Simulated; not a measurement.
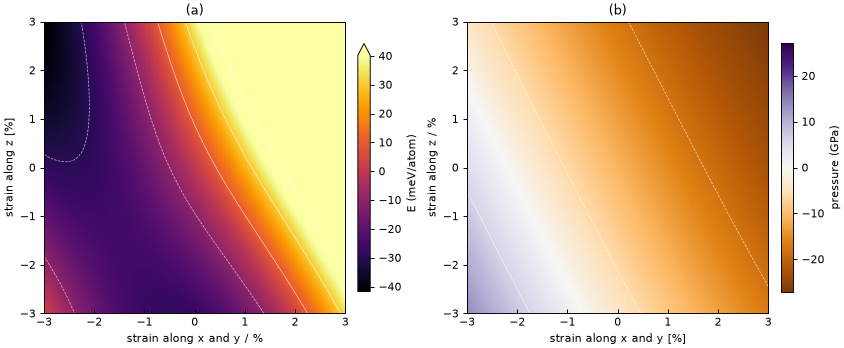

TaRu (Pm-3m, No. 221; 2 atoms in the cell). 
- The cell is strained homogeneously, by one strain along x and y and another along z, with fractional coordinates fixed (x, y and z along the cube axes).
- Coordinates scanned: (1) strain along x and y; (2) strain along z.
- The scan uses a 5 × 5 grid.
- Energies are in meV/atom, from the unstrained cell.
- The reference cell is the one listed in the database, not relaxed at this level.
- Computed with DFT PBEsol, scalar-relativistic, plane waves, PAW. Settings: cutoff 420 eV, k-mesh 16×16×16, gaussian smearing 0.15 eV, no spin polarisation.

Panel (a) is the energy and panel (b) the computed pressure on the same grid.

In the figure: a smooth colour map with a few white contour lines, one colour for all values above the top of the scale. Between grid points the surface is interpolated.

Q: How does the pressure vary over the map, and what is it at the lowest grid point?

A: It runs from −27.1 GPa at strain along x and y = 3.0 %, strain along z = 3.0 % to 14.0 GPa at strain along x and y = −3.0 %, strain along z = −3.0 %. At the lowest grid point, strain along x and y = −3.0 %, strain along z = 3.0 %, it is −3.6 GPa. That point lies on the edge of the scan.
